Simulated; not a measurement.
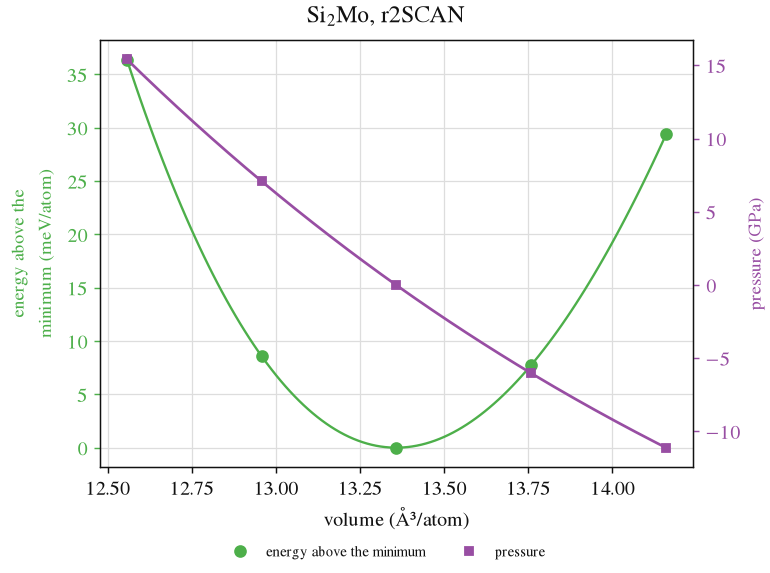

Calculation: third-order Birch-Murnaghan fit to density functional energies at scaled volumes of the given relaxed cell, shape and atoms relaxed at each volume (as far as symmetry leaves them free); energies count from the fitted minimum; plane waves with PAW datasets, Γ-centred k mesh. Level: r2SCAN, no spin polarisation.

wave cutoff 500 eV; k mesh 18×18×18; occupations Gaussian; smearing width 0.1 eV.

Cell as given: a = 4.518 Å, b = 4.518 Å, c = 4.518 Å, α = 138.49°, β = 138.49°, γ = 60.15°; 3 atoms.

**Figure.** Energy above the minimum and pressure against volume for Si₂Mo, space group I4/mmm (No. 139).

A third-order Birch–Murnaghan fit gives V0 = 13.36 Å³/atom, B0 = 217 GPa and B′ = 4.5. The energy above the minimum is 36.4 meV/atom at volume 12.557 Å³/atom and 29.4 meV/atom at 14.160 Å³/atom; the lowest computed point is at volume 13.358 Å³/atom (0.0 meV/atom), and no other minimum shows. The pressure falls from 15.42 GPa at volume 12.557 Å³/atom to −11.12 GPa at 14.160 Å³/atom, and changes sign near 13.36 Å³/atom. The solid is metallic at every point.

One of the inputs:
```
crystal:
  lattice:
    - [-1.6, 1.6, 3.9305]
    - [1.6, -1.6, 3.9305]
    - [1.6, 1.6, -3.9305]
  atoms:
    - { symbol: Si, position: [0.333, 0.333, 0.0] }
    - { symbol: Si, position: [0.667, 0.667, 0.0] }
    - { symbol: Mo, position: [0.0, 0.0, 0.0] }
basis:
  ecutwfc: 500
kpoints:
  mp_grid: { grid: [18, 18, 18] }
hamiltonian:
  xc: r2scan
scf:
  occupations: { method: gaussian, width: 0.1 }
output:
  forces: true
  stress: true
  eigenvalues: true
  write_density: true
  write_potential: true
  elf: true
  volumetric_format: npy
relax:
  adjacent_minimum: "off"
  f_tol: 0.005
  max_steps: 80
  cell: { stress_tol: 0.05 }
```

Command:
```bash
dft run input.yaml --threads 1 --pin off --max-ram 2560MiB --backend cpu --events-out ev --progress --plain --runs-dir out
```

Wall times with 3 atoms in the input, where recorded: r2SCAN fixed-volume relaxation (4 runs), 1.7 to 1.9 min each; r2SCAN cell relaxation, 2.5 min. They ran on one thread of Intel Xeon Platinum 8488C (Sapphire Rapids). The times give a sense of scale, and aren't a controlled comparison. The hosts were shared, so the times are rough. The program was a development build.
